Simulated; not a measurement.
Take the following structure.

```yaml
crystal:
  lattice:
    - [4.23664, 0.00000, 0.00000]
    - [0.00000, 4.23664, 0.00000]
    - [0.00000, 0.00000, 4.23664]
  atoms:
    - { symbol: Zn, position: [0.00000, 0.00000, 0.00000] }
    - { symbol: O, position: [0.50000, 0.00000, 0.00000] }
    - { symbol: Zn, position: [0.00000, 0.50000, 0.50000] }
    - { symbol: O, position: [0.50000, 0.50000, 0.50000] }
    - { symbol: Zn, position: [0.50000, 0.00000, 0.50000] }
    - { symbol: O, position: [0.00000, 0.00000, 0.50000] }
    - { symbol: Zn, position: [0.50000, 0.50000, 0.00000] }
    - { symbol: O, position: [0.00000, 0.50000, 0.00000] }
```

**Say what kind of structure these coordinates give.**

The stoichiometry is ZnO. Space group Fm-3m (No. 225), lattice face-centred cubic. The arrangement is known as rock salt (NaCl type). With Z = 4, the cell contains 4 Zn, 4 O. The polyhedra are ZnO6 octahedra; they share corners and edges. The neighbours of Zn are six O in an octahedral arrangement at 2.12 Å. The coordination shell of O holds six Zn in an octahedral arrangement at 2.12 Å. The bonds build a three-dimensional framework.

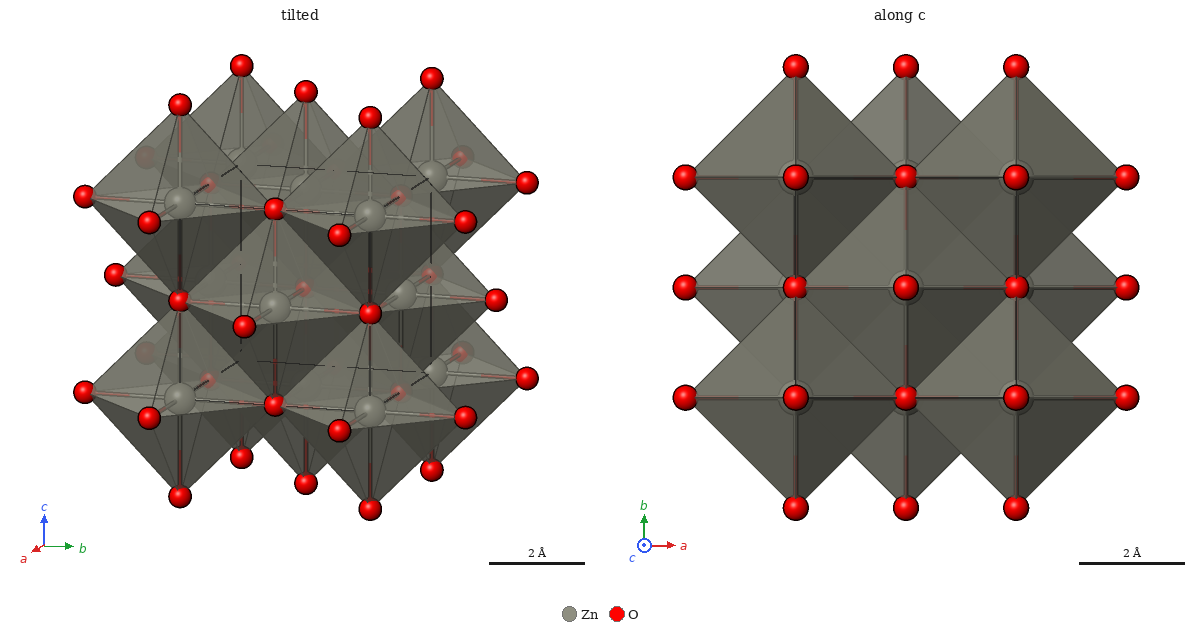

The figure gives a polyhedral picture of the atoms, viewed slightly off an axis and along the c axis. One conventional unit cell is framed, with atoms on its boundary repeated. Some neighbours outside the box are added.

The structure was taken from a measured structure from the Crystallography Open Database, with elements exchanged, so it need not be a known form of the compound. The cell was then strained or its atoms displaced on purpose. The program was used for an electronic-structure calculation on it.

Timing: the PBEsol single point behind this (2 atoms in its input) needed 3.1 s (wall time) on one thread (processor not recorded). Command: `dft run input.yaml --threads 1 --pin off --max-ram 1331MiB --backend cpu --events-out ev --progress --plain --runs-dir out`. The program was a development build.
